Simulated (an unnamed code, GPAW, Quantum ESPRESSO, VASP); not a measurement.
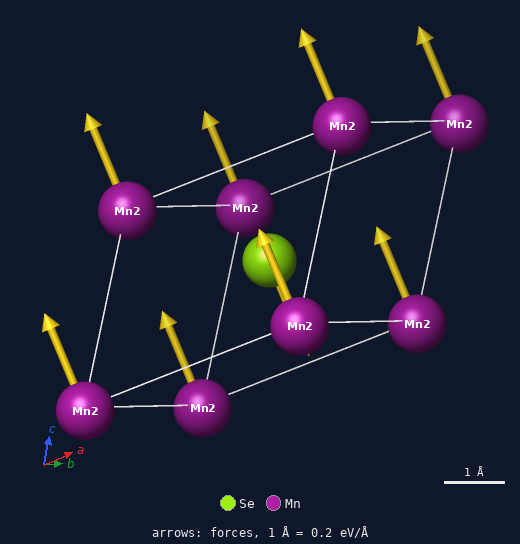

MnSe (2 atoms) with its atoms moved off their places at random, by some hundredths of an ångström. The arrows are the forces from Quantum ESPRESSO (SSSP 1.3 efficiency). The parent cell is a structure listed in the Materials Project.

```
Se Mn
1.0
     0.00000    2.73429    2.73429
     2.73429    0.00000    2.73429
     2.73429    2.73429    0.00000
Se Mn
1 1
Direct
  0.49184 0.49305 0.52051
  0.00102 0.01316 0.98315
```

The same cell was run in four programs or potential sets. Alike in all runs: functional PBE; k mesh 8 × 8 × 8 on the run's cell of 2 atoms; occupations fermi-dirac, width 0.05 eV; collinear spin, ferromagnetic start; no spin-orbit coupling. The table gives the Cartesian components of the force on Se1; with the net force removed, that on Mn2 is equal and opposite.

| program | Fx on Se1 (eV/Å) | Fy on Se1 (eV/Å) | Fz on Se1 (eV/Å) |
| --- | --- | --- | --- |
| Quantum ESPRESSO (SSSP 1.3 efficiency) | -0.100 | -0.169 | 0.176 |
| VASP (PBE potentials, release 64 Se, Mn_pv) | ? | ? | ? |
| unnamed-code LAPW (all-electron) | -0.100 | -0.168 | 0.175 |
| GPAW (PAW data 1.2.1) | -0.101 | -0.170 | 0.178 |

Question: Estimate the row of VASP (PBE potentials, release 64 Se, Mn_pv).

Answer: (-0.101, -0.170, 0.177) eV/Å on Se1. The medians of the other rows are -0.100, -0.169, 0.176 eV/Å.

Question: How well do the programs agree?

Answer: The size of the force spans 0.262 to 0.266 eV/Å. Against the median force vectors, the rows deviate by 0.002 eV/Å rms as a rule and by 0.002 eV/Å at most. With one functional throughout, the spread comes from potentials, basis sets and numerical settings, or from slightly different magnetic solutions. Deviations count direction as well as size.

Caveat: only a ferromagnetic start was run, and an antiferromagnetic order may lie lower in energy; a cell with one magnetic atom can't hold antiferromagnetic order, which such compounds often take.

Time and hardware:

|  | Quantum ESPRESSO | VASP | unnamed code | GPAW |
| --- | --- | --- | --- | --- |
| wall time | – | – | 109 s | – |
| run on | 1 thread | 1 core | 2 threads | 1 thread |
| processor | Arm Neoverse V2 | Intel Xeon Platinum 8488C (Sapphire Rapids) | Arm Neoverse V2 | Arm Neoverse V1 |
| launch command | `OMP_NUM_THREADS=1 pw.x -in pw.in > pw.out` | `mpirun -np 1 vasp_std > vasp.out` | `dft run input.yaml --threads 2 --pin off --max-ram 6144MiB --backend cpu --events-out ev --progress --plain --runs-dir out` | `OMP_NUM_THREADS=1 python run.py` |

Timed once on a host shared with other jobs, which can slow it. A time includes anything else that the run computed. The unnamed code was a development build. Quantum ESPRESSO was version 7.5.
